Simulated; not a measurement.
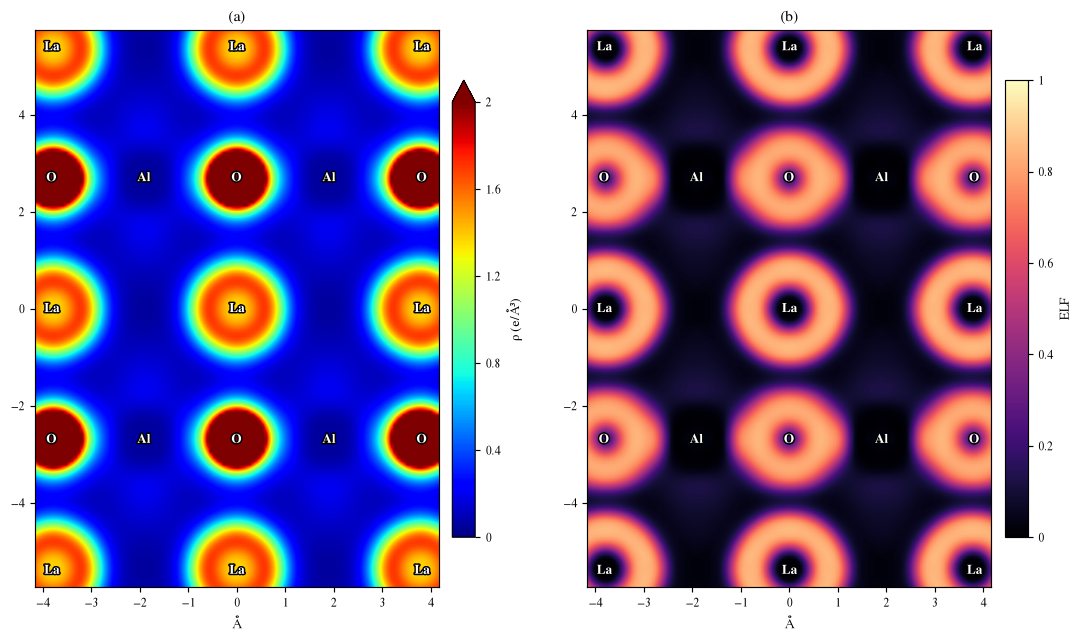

LaAlO$_{3}$. (a) valence pseudo-density; (b) ELF on the (110) plane of the conventional cell.

Space group Pm-3m.

Method: the program Kohn-Sham DFT of a periodic cell, PBE, built-in PAW.

In a PAW calculation such maps are meaningful between the atoms, not at the nuclei.

**What do the fields say about this system?**

Atoms in the plane: La, Al and O.
Al–O (1.91 Å): the density is about 0.57 e/Å³ at the midpoint; the ELF peaks at about 0.85 in the valence shell of O, 0.6 Å from its nucleus, and is about 0.80 at the midpoint.
La–O (2.70 Å): ρ at the midpoint is about 0.25 e/Å³; the ELF is about 0.15 at the midpoint: a closed-shell, largely ionic contact.
Between the atoms the lowest density in this plane is 0.05 e/Å³.
The features right at La lie inside the PAW spheres, where the map follows smoothed inner orbitals and isn't to be read closely.

**Does the calculation make it a metal, or give it a gap?**

It is gapped, with a Kohn–Sham gap of 3.6 eV on the k-point mesh (the band edges may lie off the mesh, which would make the gap smaller).

Cost: a run of the PBE single point behind this (5 atoms in its input) took 1.5 s (wall time) on one thread of Intel Xeon at 2.3 GHz, with a peak memory of 0.36 GiB. Command: `dft run input.yaml --threads 1 --pin off --max-ram 3584MiB --backend cpu --events-out ev --progress --plain --runs-dir out`. The host was shared, and the program was a development build.
